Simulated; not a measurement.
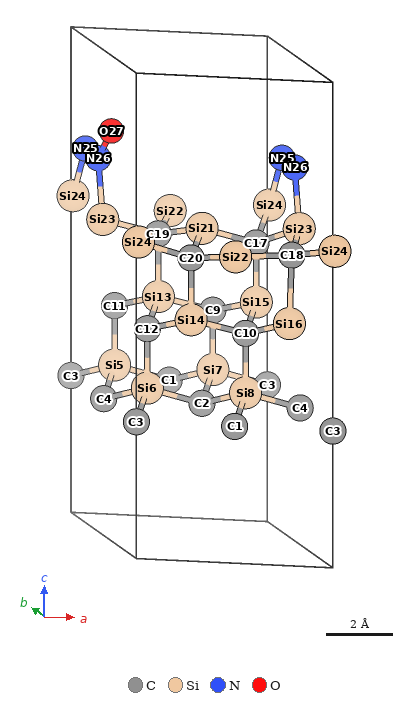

The structure (ball-and-stick view of the cell of the calculation, with the vacuum cut short, seen slightly off an axis; atoms are numbered from 1 in the order of the input).

# Single-point calculation, with input and output: Si12C12N2O (part 1 of 2)

- system: Si12C12N2O (slab, 27 atoms in the cell)
- method: DFT PBE+D3(BJ), scalar-relativistic, plane waves, PAW, no spin polarisation

The structure derives from an entry of the Crystallography Open Database. It belongs to a series of runs on one base structure; here: the whole at its places in the relaxed adsorbed structure. Figures and captions count atoms from 1; the log counts them from 0 in places.

### What the program printed
```
Engine: dft, aarch64-unknown-linux-gnu
Pseudopotentials: kind: paw
Pseudopotential: C, paw, valence charge 4, recommended cutoff 420 eV (normal), C.paw
Pseudopotential: Si, paw, valence charge 4, recommended cutoff 420 eV (normal), Si.paw
Pseudopotential: N, paw, valence charge 5, recommended cutoff 420 eV (normal), N.paw
Pseudopotential: O, paw, valence charge 6, recommended cutoff 420 eV (normal), O.paw
Functional definition: PBE
  parameter kappa = 0.804
  parameter beta = 0.06672455060314922
  exchange = pbe_x(kappa = kappa, mu = beta*pi^2/3)
  correlation = pbe_c(beta = beta)
Crystal: 27 atoms, lattice volume = 774.633 Å³
Basis set: ecut = 420 eV, 15133 PW (Γ), exchange–correlation on 90×90×320 points (8 copies of the dense FFT grid, shifted against one another)
Bands: 83, of which v1, the nominal top of the filled ones, is band 56 counted from 1 (55 counted from 0)
Symmetry: 1 space group operations
Space group: P1 (ITA 1), of the structure as read, at distance tolerance 9.2e-5 Å
k-points: 5 of 9 (time reversal used)
Non-local potential: C, projectors of the file, l = 0: 2, l = 1: 2, l = 2: 1
Non-local potential: Si, projectors of the file, l = 0: 2, l = 1: 2, l = 2: 2
Non-local potential: N, projectors of the file, l = 0: 2, l = 1: 2, l = 2: 1
Non-local potential: O, projectors of the file, l = 0: 2, l = 1: 2, l = 2: 1
PAW form: soft (Blöchl's): semilocal exchange-correlation on the pseudo side does not see the compensation charge
PAW one-centre angular grid: C, 110 points (default); XC on 64 Gauss nodes
PAW one-centre angular grid: Si, 110 points (default); XC on 64 Gauss nodes
PAW one-centre angular grid: N, 110 points (default); XC on 64 Gauss nodes
PAW one-centre angular grid: O, 110 points (default); XC on 64 Gauss nodes
Initial density: superposition of atomic densities (neutral atoms: chi_scale 0, normalization atom), corrected by the library's trained network
Initial wavefunctions: pseudopotential atomic-orbital guess
Functional: x = pbe(κ = 0.804, μ = 0.2195149727645171), c = pbe(β = 0.06672455060314922)
SCF iter   1: F=—  HF=-11970.803978 eV  |F-HF|=—  |Δ(HF+E_count)|=         —  Δρ=5.95e-3  dr2=6.44e-1  ethr=1.77e-3  p=0.303 e·Å  D=7.07e-2 V/Å  ΔV_dip=-1.67 eV  dr2_dipole=2.15e-1  V_vac-E_F(+/−)=5.74/7.41 eV  ⟨swp⟩=8.2  Hψ=2448  notcnv=0  defer=63
efield: sawtooth ramp at fractional position 0.9956 (placed from the atoms, in the widest stretch of the axis that holds none; the zero of the levels goes with the place), width 0.0400; the density the first Hamiltonian is built on has a dipole p = 0.303 e·Å; the dipole correction subtracts the counter field D = 7.07e-2 V/Å, which shifts the + side's vacuum level by -1.67 eV against the − side's; the planar-averaged density in the ramp window peaks in size at 7.6e-5 e/Å³
preconditioner: auto → LDOS  [metal: Δε(μ)=0.027 eV  Ē_g=11.095 eV  σ=0.050 eV  W_gap=0.29  n_scr=80 (ndim 8)  ℏωp=14.0 eV  f_vac=0.568  D(μ)=32.94/eV (n_scr^D=290)  β→1.0]
SCF iter   2: F=—  HF=-11970.768253 eV  |F-HF|=—  |Δ(HF+E_count)|=   3.57e-2  Δρ=4.15e-3  dr2=1.92e-1  ethr=5.75e-4  p=0.136 e·Å  D=3.17e-2 V/Å  ΔV_dip=-0.75 eV  dr2_dipole=1.45e-2  V_vac-E_F(+/−)=6.23/6.98 eV  ⟨swp⟩=2.0  Hψ=791  notcnv=0  defer=104
SCF iter   3: F=—  HF=-11970.757632 eV  |F-HF|=—  |Δ(HF+E_count)|=   1.06e-2  Δρ=2.79e-3  dr2=1.00e-1  ethr=1.71e-4  p=0.155 e·Å  D=3.63e-2 V/Å  ΔV_dip=-0.86 eV  dr2_dipole=7.51e-3  V_vac-E_F(+/−)=6.08/6.94 eV  ⟨swp⟩=2.4  Hψ=624  notcnv=0  defer=104
SCF iter   4: F=—  HF=-11970.751153 eV  |F-HF|=—  |Δ(HF+E_count)|=   6.48e-3  Δρ=1.36e-3  dr2=4.55e-2  ethr=8.97e-5  p=0.145 e·Å  D=3.39e-2 V/Å  ΔV_dip=-0.80 eV  dr2_dipole=8.25e-3  V_vac-E_F(+/−)=6.08/6.88 eV  ⟨swp⟩=2.0  Hψ=631  notcnv=0  defer=104
SCF iter   5: F=—  HF=-11970.749880 eV  |F-HF|=—  |Δ(HF+E_count)|=   1.27e-3  Δρ=8.48e-4  dr2=1.71e-2  ethr=4.06e-5  p=0.132 e·Å  D=3.08e-2 V/Å  ΔV_dip=-0.73 eV  dr2_dipole=2.66e-3  V_vac-E_F(+/−)=6.09/6.81 eV  ⟨swp⟩=1.0  Hψ=309  notcnv=0  defer=104
SCF iter   6: F=—  HF=-11970.749411 eV  |F-HF|=—  |Δ(HF+E_count)|=   4.70e-4  Δρ=5.66e-4  dr2=6.86e-3  ethr=1.52e-5  p=0.123 e·Å  D=2.88e-2 V/Å  ΔV_dip=-0.68 eV  dr2_dipole=1.18e-3  V_vac-E_F(+/−)=6.08/6.76 eV  ⟨swp⟩=1.8  Hψ=371  notcnv=0  defer=104
SCF iter   7: F=—  HF=-11970.749192 eV  |F-HF|=—  |Δ(HF+E_count)|=   2.18e-4  Δρ=3.62e-4  dr2=2.71e-3  ethr=6.13e-6  p=0.121 e·Å  D=2.82e-2 V/Å  ΔV_dip=-0.67 eV  dr2_dipole=5.75e-4  V_vac-E_F(+/−)=6.08/6.75 eV  ⟨swp⟩=1.6  Hψ=349  notcnv=0  defer=104
SCF iter   8: F=—  HF=-11970.749160 eV  |F-HF|=—  |Δ(HF+E_count)|=   3.28e-5  Δρ=2.49e-4  dr2=1.39e-3  ethr=2.42e-6  p=0.121 e·Å  D=2.84e-2 V/Å  ΔV_dip=-0.67 eV  dr2_dipole=2.94e-4  V_vac-E_F(+/−)=6.09/6.76 eV  ⟨swp⟩=1.2  Hψ=311  notcnv=0  defer=104
SCF iter   9: F=—  HF=-11970.749160 eV  |F-HF|=—  |Δ(HF+E_count)|=   1.27e-7  Δρ=1.44e-4  dr2=4.05e-4  ethr=1.24e-6  p=0.120 e·Å  D=2.81e-2 V/Å  ΔV_dip=-0.67 eV  dr2_dipole=4.92e-5  V_vac-E_F(+/−)=6.09/6.76 eV  ⟨swp⟩=2.0  Hψ=334  notcnv=0  defer=104
SCF iter  10: F=—  HF=-11970.749174 eV  |F-HF|=—  |Δ(HF+E_count)|=   1.39e-5  Δρ=1.10e-4  dr2=1.74e-4  ethr=3.61e-7  p=0.120 e·Å  D=2.81e-2 V/Å  ΔV_dip=-0.67 eV  dr2_dipole=2.99e-8  V_vac-E_F(+/−)=6.09/6.76 eV  ⟨swp⟩=2.0  Hψ=487  notcnv=0  defer=104
SCF iter  11: F=—  HF=-11970.749182 eV  |F-HF|=—  |Δ(HF+E_count)|=   8.78e-6  Δρ=4.27e-5  dr2=2.55e-5  ethr=1.55e-7  p=0.121 e·Å  D=2.83e-2 V/Å  ΔV_dip=-0.67 eV  dr2_dipole=6.53e-7  V_vac-E_F(+/−)=6.09/6.76 eV  ⟨swp⟩=1.6  Hψ=315  notcnv=0  defer=104
SCF iter  12: F=—  HF=-11970.749132 eV  |F-HF|=—  |Δ(HF+E_count)|=   5.08e-5  Δρ=2.75e-5  dr2=1.02e-5  ethr=2.28e-8  p=0.121 e·Å  D=2.83e-2 V/Å  ΔV_dip=-0.67 eV  dr2_dipole=9.49e-8  V_vac-E_F(+/−)=6.09/6.76 eV  ⟨swp⟩=2.0  Hψ=556  notcnv=0  defer=104
SCF iter  13: F=—  HF=-11970.749133 eV  |F-HF|=—  |Δ(HF+E_count)|=   1.01e-6  Δρ=1.35e-5  dr2=2.53e-6  ethr=9.12e-9  p=0.121 e·Å  D=2.83e-2 V/Å  ΔV_dip=-0.67 eV  dr2_dipole=1.86e-8  V_vac-E_F(+/−)=6.09/6.76 eV  ⟨swp⟩=2.2  Hψ=496  notcnv=0  defer=104
SCF iter  14: F=—  HF=-11970.749133 eV  |F-HF|=—  |Δ(HF+E_count)|=   3.47e-7  Δρ=1.06e-5  dr2=1.58e-6  ethr=2.26e-9  p=0.121 e·Å  D=2.83e-2 V/Å  ΔV_dip=-0.67 eV  dr2_dipole=2.95e-8  V_vac-E_F(+/−)=6.09/6.76 eV  ⟨swp⟩=2.0  Hψ=587  notcnv=0  defer=104
SCF iter  15: F=—  HF=-11970.749133 eV  |F-HF|=—  |Δ(HF+E_count)|=   1.15e-7  Δρ=6.58e-6  dr2=5.11e-7  ethr=1.41e-9  p=0.121 e·Å  D=2.83e-2 V/Å  ΔV_dip=-0.67 eV  dr2_dipole=4.20e-9  V_vac-E_F(+/−)=6.09/6.76 eV  ⟨swp⟩=2.0  Hψ=563  notcnv=0  defer=104
SCF iter  16: F=—  HF=-11970.749133 eV  |F-HF|=—  |Δ(HF+E_count)|=   2.23e-7  Δρ=3.56e-6  dr2=1.84e-7  ethr=4.56e-10  p=0.121 e·Å  D=2.82e-2 V/Å  ΔV_dip=-0.67 eV  dr2_dipole=1.29e-8  V_vac-E_F(+/−)=6.09/6.76 eV  ⟨swp⟩=2.0  Hψ=577  notcnv=0  defer=104
SCF iter  17: F=-11970.749134 eV  HF=-11970.749133 eV  |F-HF|=6.68e-8  |Δ(HF+E_count)|=   1.46e-7  Δρ=1.75e-6  dr2=5.66e-8  ethr=8.93e-11  p=0.121 e·Å  D=2.82e-2 V/Å  ΔV_dip=-0.67 eV  dr2_dipole=9.99e-9  V_vac-E_F(+/−)=6.09/6.76 eV  ⟨swp⟩=24.4  Hψ=3084  notcnv=0
SCF 1 converged in 17 iterations: F = -11970.749134 eV  dr2 = 5.66e-8
  greatest PAW one-centre occupation: 0.880 electrons in one spin orbital (limit 2), on the O atom at site 26 (counted from 0), in its partial waves of l = 0
```

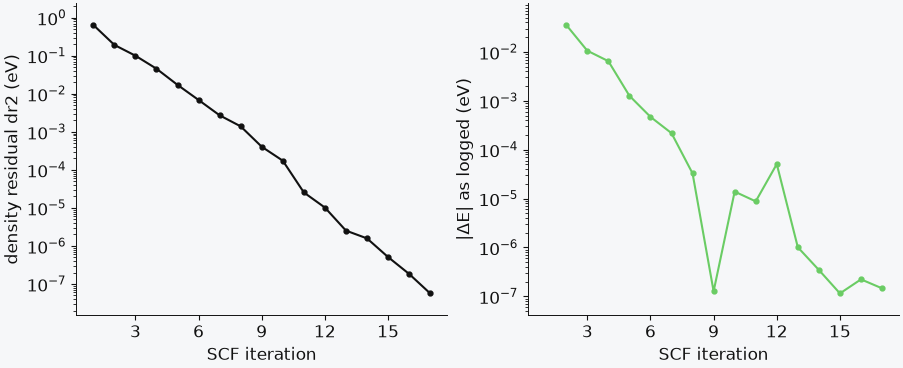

Convergence of the self-consistent field: density residual dr2 and size of the energy change against the SCF iteration. The residual falls at every step.

```
SCF converged after 17 iterations
Free energy (F): -11970.749134 eV
Harris-Foulkes:  -11970.749133 eV  (|F-HF|=6.68e-8)
Internal energy: -11970.708072 eV  (E = F + TS)
E sigma→0 (E₀):  -11970.728603 eV
Entropy (-TS):   -0.041062 eV (-1.521 meV/atom)
Fermi energy:    -0.462409 eV
Dipole field:    D = 0.028303 V/Å  (p = 0.121161 e·Å, saw-weighted, corrected)
Work function:   Φ+ = 6.0918 eV   Φ− = 6.7612 eV
Levels:          The Fermi level and band energies are counted from a zero that moves with the ramp; work functions are not
--- Per-component energies (eV) ---
  E_band       = -853.571193
  E_kinetic    = 2035.539757
  E_local      = -54875.066899  (includes V_loc(G=0)·N_el)
  E_nonlocal   = 766.721831
  E_hartree    = 26467.977108
  E_xc         = -1444.845152
  E_vxc        = -1538.435014  (∫ρ·V_xc dr)
  E_paw        = -7754.333517  (= ΣΔE_a)
  E_vpaw       = -180.439313  (= ΣTr[D̂ρ^β])
  E_aug_tail   = 0.002736  (compensation charges beyond the density's cutoff)
  E_efield     = 0.001715  (sawtooth field / dipole correction)
  E_vefield    = 2.139134  (∫n·V_field dr)
  E_ewald      = 22839.211904
  E_disp       = -5.917552  (pairwise vdW)
  E_smearing   = -0.041062  (= −TS)
  E_closure    = 0.000000  (closes the sum)
  Σ components = -11970.749134   (vs F -11970.749134, Δ=0.00e0)
--- Forces (eV/Å), atoms counted from 1 ---
  atom   1  C     -0.04631655    -0.02436450     2.10899642
  atom   2  C     -0.07238319    -0.04556041     2.27170111
  atom   3  C     -0.02368317     0.06691470     2.17516478
  atom   4  C      0.06026091    -0.05251061     2.15835821
  atom   5  Si    -0.00739993    -0.00799247    -3.39790772
  atom   6  Si    -0.02298010    -0.00905104    -3.28156278
  atom   7  Si    -0.01969008     0.03009830    -3.18349107
  atom   8  Si     0.01904557    -0.03918573    -3.18220330
  atom   9  C     -0.10156925     0.24037932     1.14026283
  atom  10  C      0.21436449    -0.20121045     1.09217736
  atom  11  C      0.02319652     0.00109182     0.81344714
  atom  12  C     -0.02314031     0.04282154     1.29434512
  atom  13  Si     0.00046400     0.00090634    -0.00115844
  atom  14  Si     0.00098617    -0.00006469    -0.00064631
  atom  15  Si     0.00146687    -0.00039325    -0.00136941
  atom  16  Si     0.00134184     0.00093924     0.00026721
  atom  17  C     -0.00113155    -0.00145126     0.00046912
  atom  18  C     -0.00087734    -0.00019493    -0.00166185
  atom  19  C      0.00093662    -0.00225543    -0.00122733
  atom  20  C     -0.00388034    -0.00230896    -0.00270806
  atom  21  Si     0.00075072     0.00233069     0.00184424
  atom  22  Si     0.00147478     0.00266544    -0.00034946
  atom  23  Si    -0.00056467     0.00109998    -0.00141727
  atom  24  Si     0.00255105    -0.00045021     0.00333171
  atom  25  N     -0.00178347    -0.00040632    -0.00555719
  atom  26  N     -0.00155509     0.00015852     0.00311790
  atom  27  O      0.00010065    -0.00201761    -0.00211372
  max |Σ_I F_I| component: 1.09e-4 eV/Å
--- Band table (eV; the first three rows and the last of 5) ---
```

Run time: the PBE+D3(BJ) single point behind this (27 atoms in its input) needed 30 s of wall time on 2 threads of Arm Neoverse V1, with a peak memory of 1.1 GiB. The command was `dft run input.yaml --threads 2 --pin off --max-ram 6144MiB --backend cpu --events-out ev --progress --plain --runs-dir out`. The host was shared, so the time is rough. The program was a development build.
